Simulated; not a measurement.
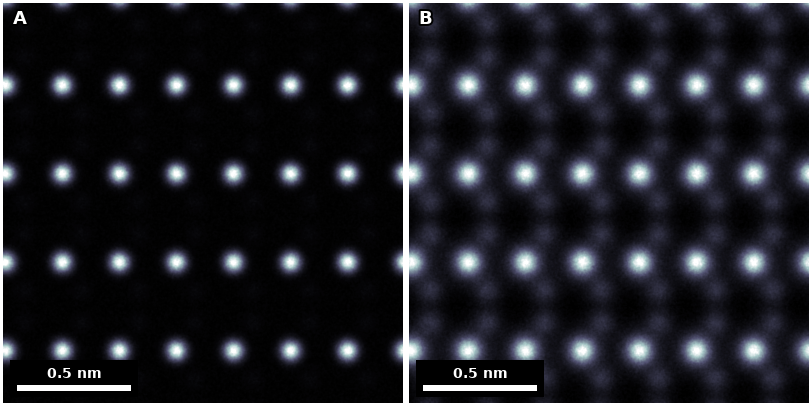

Two simulated images of the same area of WN2 (P-6m2, No. 187) along [100], with a probe of 0.67 Å. One is incoherent Z contrast (Z^1.6 per atom), the other the projected potential of neutral atoms blurred by the probe (iDPC-like, thin sample). Brightness is counted from the darkest point of the image. Shot noise was added. Structure: the end point of a relaxation with DFT PBEsol, scalar-relativistic, plane waves, PAW.

**Which panel is which, and how can one tell?**

A is the Z-contrast image and B the potential image. The columns of 1 N per repeat reach about 2 % of the brightest peak (1 W) in A but about 21 % in B, mainly since the potential grows much more slowly with atomic number. The N columns show clearly in B alone.

Timing: the PBEsol cell relaxation behind this (3 atoms in its input) took 23 s of wall time on 2 threads of Arm Neoverse V1, with a peak memory of 0.36 GiB. The host was shared, so the time is rough. The program was a development build.
